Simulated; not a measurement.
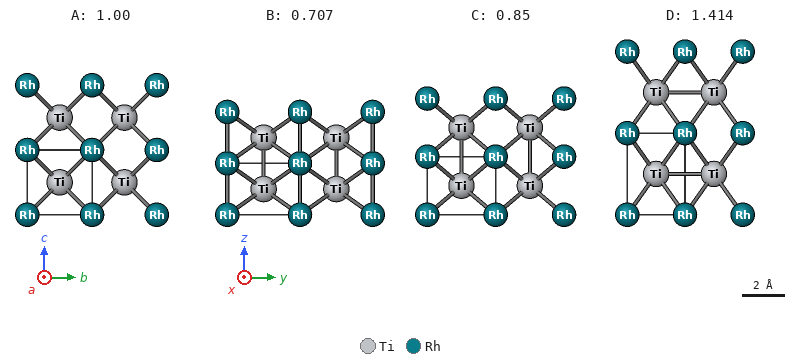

A scan of solid TiRh (Pm-3m): the ratio of the cell's length along z to its lengths across, counted as 1 for the reference, is changed at fixed volume (a tetragonal or Bain path), with the atoms kept at their fractional coordinates. x, y and z are the Cartesian axes of the input. The picture is a ball-and-stick view of the cell of the calculation, repeated 2 × 2 × 2 with one cell outlined, seen along the a axis.

Theory: DFT PBE, scalar-relativistic, plane waves, PAW. Set-up: plane-wave cutoff 420 eV; k-point mesh 18 × 18 × 18; occupations gaussian; smearing width 0.15 eV; no spin polarisation. Energies (free energies at the smearing named) are counted from the cell as listed in its source, which wasn't relaxed.

Question: Order these geometries by energy, lowest first.

Answer: Lowest first: A (the relative ratio 1.00, 0 meV/atom), C (the relative ratio 0.85, 36 meV/atom), D (the relative ratio 1.414, 128 meV/atom), B (the relative ratio 0.707, 431 meV/atom). Over the whole scan: the lowest computed point lies at the relative ratio 1.20 (−12 meV/atom). The end points stand at 431 meV/atom (0.707) and 128 meV/atom (1.414). The unrelaxed reference is under a pressure of −0.9 GPa. The distortion takes the space group from Pm-3m to P4/mmm. At the relative ratio 1.414 the cell of the drawing goes a 3.115 → 2.775 Å, b 3.115 → 2.775 Å, c 3.115 → 3.925 Å.

Run times: 7 of the runs behind this (PBE single point; inputs of 2 atoms) needed 6.3 to 20 s of wall time each (median 17 s), on one thread (processor not recorded). The program was a development build.
